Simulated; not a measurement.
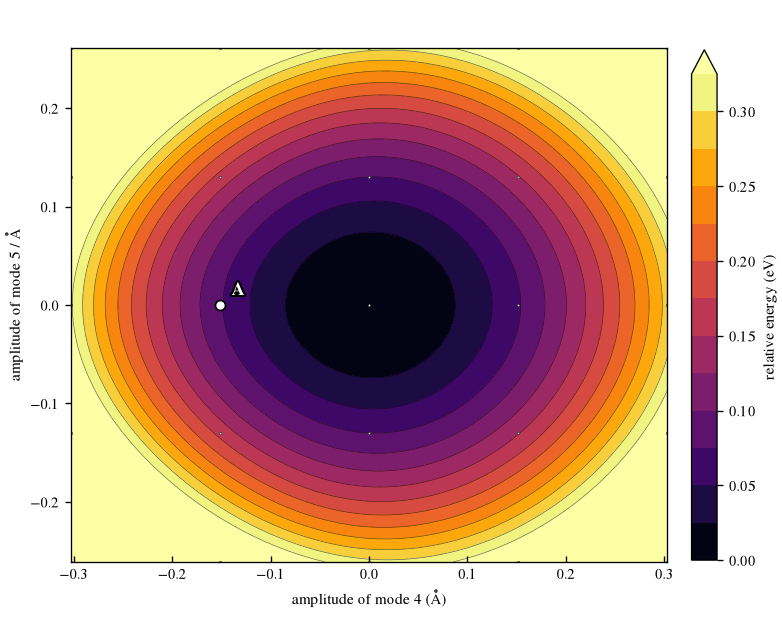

SrAlGeH (P3m1, No. 156; 4 atoms in the cell). The energy is mapped over two normal modes frozen in (zone-centre modes of the 4-atom cell of this scan). First axis: amplitude of mode 4 (116 cm⁻¹), largest displacement. Second axis: amplitude of mode 5 (120 cm⁻¹), largest displacement. Nothing is relaxed (the cell and all other modes fixed). Grid: 5 × 5 points; 15 points were computed and 10 follow by symmetry. Points are written as (first, second). Energies: eV per cell, counted from the lowest grid point. Computed with DFT PBE, scalar-relativistic, plane waves, PAW. Settings: cutoff 520 eV, k-mesh 9×9×6 in the order of the run's cell vectors, gaussian smearing 0.05 eV, no spin polarisation.

The picture shows filled contours, dots at the grid points, one colour for all values above the top of the scale, the point A. Between grid points the surface is interpolated.

Is A at rest? If not, where is it pushed?

A, at (−0.151 Å, 0.00 Å), is not a stationary point. The computed force is 1.1 eV for each Å towards larger values of the first coordinate and nearly zero along the second coordinate.

A run of the calculation behind this (4 atoms in its input) took 10 min (wall time) on one thread of Arm Neoverse V1. The command was `dft run input.yaml --threads 1 --pin off --max-ram 2048MiB --backend cpu --events-out ev --progress --plain --runs-dir out`. The host was shared, and the program was a development build.
